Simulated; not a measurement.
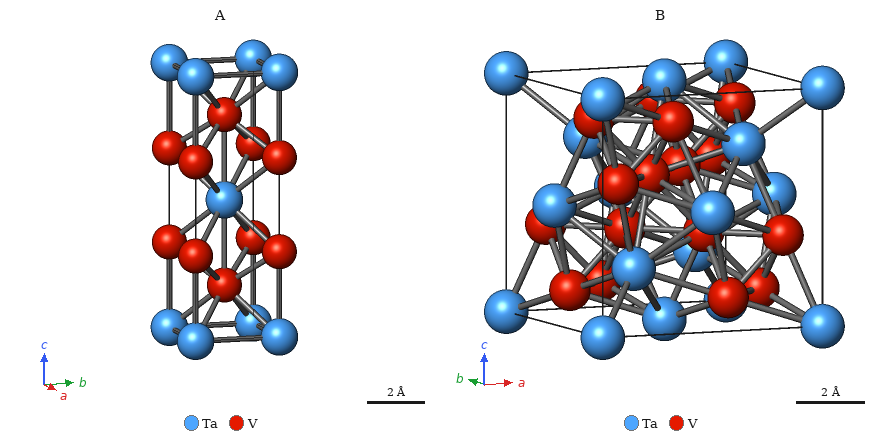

Two structures of TaV2, each relaxed to rest (conventional cells in solid outline, small ones repeated, not to one scale). Method: DFT PBE, scalar-relativistic, plane waves, PAW, with collinear spins.

> Which structures are these?

A: 6 atoms a cell on a body-centred tetragonal lattice, I4/mmm. B: cubic Laves phase (C15, MgCu₂ type), Fd-3m.

> A or B: which is lower in energy?

B is lower, by 129 meV/atom at this level of theory (energies at zero smearing). Volumes: A 15.1, B 15.1 Å³/atom.

Cost: of two timed runs behind this (PBE cell relaxation), the shorter took 2.1 min of wall time and the longer 3.1 min, on one thread of Intel Xeon 6975P-C (Granite Rapids) or Intel Xeon Platinum 8488C (Sapphire Rapids). Shared hosts; development build.
